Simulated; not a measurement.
C

Input file:

```
crystal:
  lattice:
    - [-2.1172982845, -1.222434047, 0.0115975242]
    - [1.391669092, 0.0, -3.337301926]
    - [5.1822390613, -8.9645163448, 1.0815072442]
  atoms:
    - { symbol: C, position: [0.8110382526, 0.1220757512, 0.0666766019] }
    - { symbol: C, position: [0.344371586, 0.1887424178, 0.2666766019] }
    - { symbol: C, position: [-0.1222950807, 0.2554090845, 0.4666766019] }
    - { symbol: C, position: [0.4110382526, 0.3220757512, 0.6666766019] }
    - { symbol: C, position: [-0.055628414, 0.3887424178, 0.8666766019] }
    - { symbol: C, position: [0.455628414, -0.5887424178, 0.9333233981] }
    - { symbol: C, position: [0.3222950807, 0.1445909155, 0.1333233981] }
    - { symbol: C, position: [0.855628414, 0.2112575822, 0.3333233981] }
    - { symbol: C, position: [0.3889617474, 0.2779242488, 0.5333233981] }
    - { symbol: C, position: [-0.0777049193, 0.3445909155, 0.7333233981] }
basis:
  ecutwfc: 420
kpoints:
  mp_grid: { grid: [11, 8, 3] }
hamiltonian:
  xc: lda
scf:
  occupations: { method: gaussian, width: 0.05 }
output:
  forces: true
  stress: true
  eigenvalues: true
  write_density: true
  write_potential: true
  elf: true
  volumetric_format: npy
```

Launched as:

```sh
dft run input.yaml --threads 2 --pin off --max-ram 5120MiB --backend cpu --events-out ev --progress --plain --runs-dir out
```

Below, planes, directions and counts refer to the conventional cell (a = 6.81 Å, b = 2.44 Å, c = 10.41 Å, α = 90.00°, β = 95.83°, γ = 89.98°).

Space group C2/m (the run itself found P-1); a cell that goes back to a database of computed crystals (as listed there, or changed since), not necessarily the ambient phase; not relaxed (largest force 1.7 eV/Å); computed pressure about 3 GPa in this cell.

Level of theory: DFT LDA, scalar-relativistic, plane waves, PAW.

Predict the valence pseudo-density and electron localisation function between the atoms.

Answer. C–C (1.41 Å): ρ at the midpoint is about 2.1 e/Å³; the ELF peaks at about 0.95 between the atoms.

Metal or insulator at this level of theory?

Answer. It is gapless in this calculation (a metal or semimetal).

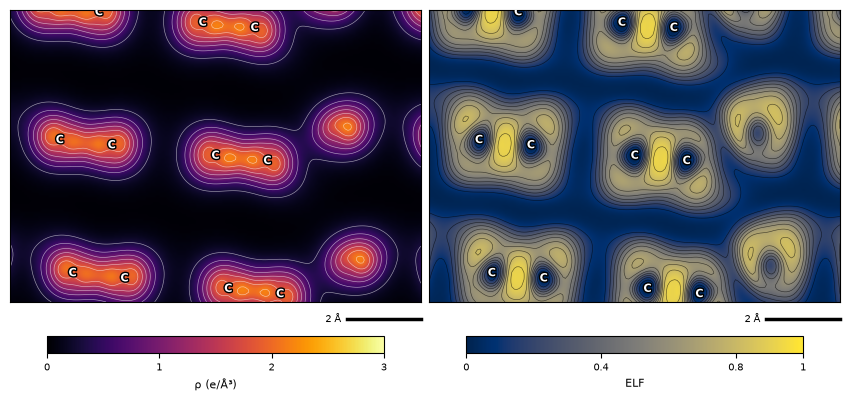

Computed valence pseudo-density and electron localisation function on the (110) plane of the conventional cell, in this order. Atoms just off the plane (C, 0.3 Å away) can leave unmarked features too.

The density is the valence pseudo-density of a PAW calculation; it isn't the true density close to the nuclei.

The LDA single point behind this (10 atoms in its input) needed 34 s of wall time on 2 threads of Intel Xeon at 2.5 GHz (Skylake/Cascade Lake), with a peak memory of 0.53 GiB. The host was shared, so the time is rough. The program was a development build.
